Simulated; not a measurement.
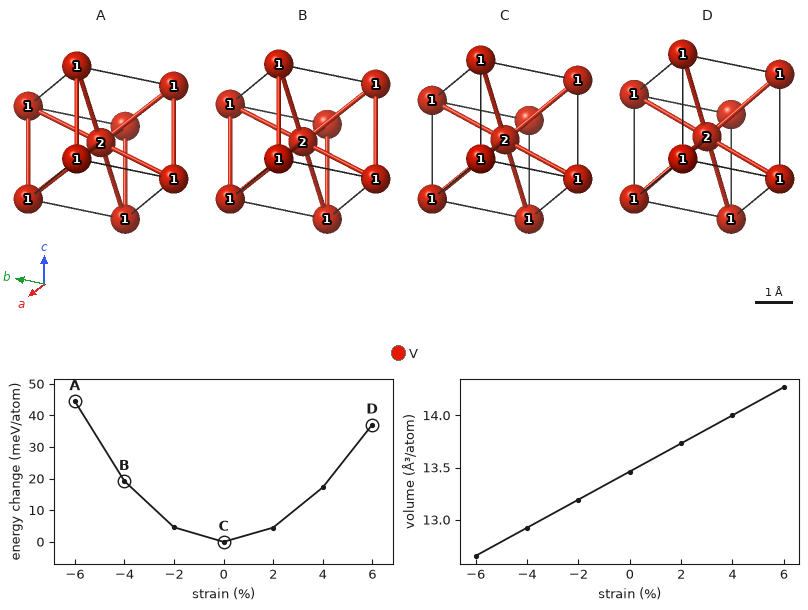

Members of a series of calculations on crystalline V (set up in Im-3m), marked on the first curve. A ball-and-stick model of the cell of the calculation, seen from a free direction.

Level of theory: DFT PBE, scalar-relativistic, plane waves, PAW. Set-up: plane-wave cutoff 420 eV; k-point mesh 18 × 18 × 18; occupations gaussian; smearing width 0.1 eV; no spin polarisation.

Describe the series.

Strain along c alone, the other axes held, atoms relaxed. A (strain −6.0 %): energy change 44.5 meV/atom, volume 12.65 Å³ per atom. B (strain −4.0 %): energy change 19.2 meV/atom, volume 12.92 Å³ per atom. C (strain 0.0 %): energy change 0.0 meV/atom, volume 13.46 Å³ per atom. D (strain 6.0 %): energy change 37.1 meV/atom, volume 14.27 Å³ per atom. The rest compares A with D. Cell: a = b unchanged at 2.997 Å, c 2.817 → 3.177 Å (+12.8 %). Volume +12.8 %. Some distances before and after: V–V 2.817 → 3.177 Å, V–V 2.545 → 2.649 Å.

Cost: 7 of the runs behind this (PBE single point; inputs of 2 atoms) needed 5.6 to 18 s of wall time each (median 12 s), on one thread of Arm Neoverse V1. The hosts were shared, so the times are rough. The program was a development build.
